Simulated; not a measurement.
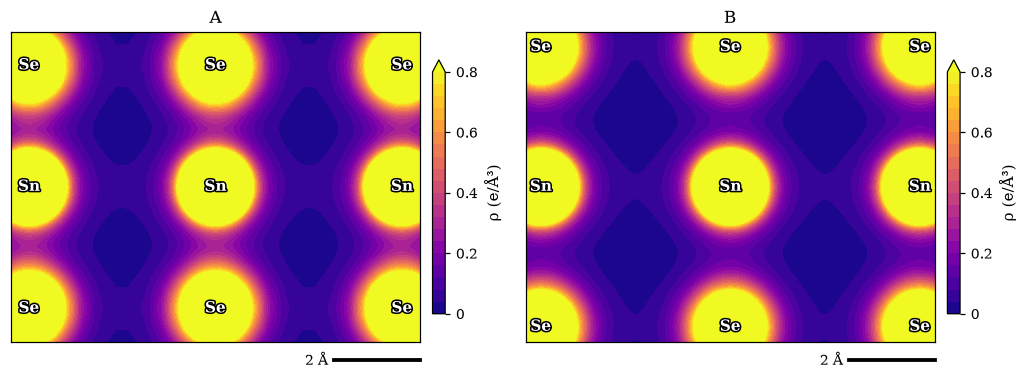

SnSe. The valence electron density of two cells that differ in size and shape, on the (100) plane of each (indices in the axes of the calculation cell), at one length scale and on one colour scale; one has 27.0 and the other 32.2 Å³ an atom.

Theory: DFT PBE+D3(BJ), scalar-relativistic, plane waves, PAW.

Core electrons are frozen (PAW), and the valence fields are smoothed inside the atomic spheres.

The larger cell:

```
Sn Se
1.0
     4.43310    0.00000    0.00000
     0.00000    4.43310    0.00000
     0.00000    0.00000    6.54430
Sn Se
2 2
Direct
  0.50000 0.00000 0.25009
  0.00000 0.50000 0.74991
  0.50000 0.00000 0.74994
  0.00000 0.50000 0.25006
```

The smaller cell: a = 4.363 Å, b = 4.363 Å, c = 5.684 Å, α = 90.00°, β = 90.00°, γ = 90.00°.

### Which is the denser cell? Describe the effect of the change.

Panel A is the smaller cell, by 16 % in volume. From the larger cell to the smaller, one Sn–Se contact goes from 3.27 to 2.84 Å, and the density at its midpoint from 0.15 to 0.29 e/Å³, the ELF there from 0.30 to 0.45; the pressure goes from −6 to 0.3 GPa.

Of two timed runs behind this (PBE+D3(BJ) single point; inputs of 4 atoms), the shorter took 17 s of wall time and the longer 18 s, on one thread of Arm Neoverse V1. Launch command: `dft run input.yaml --threads 1 --pin off --max-ram 2048MiB --backend cpu --events-out ev --progress --plain --runs-dir out`. The hosts were shared, and the program was a development build.
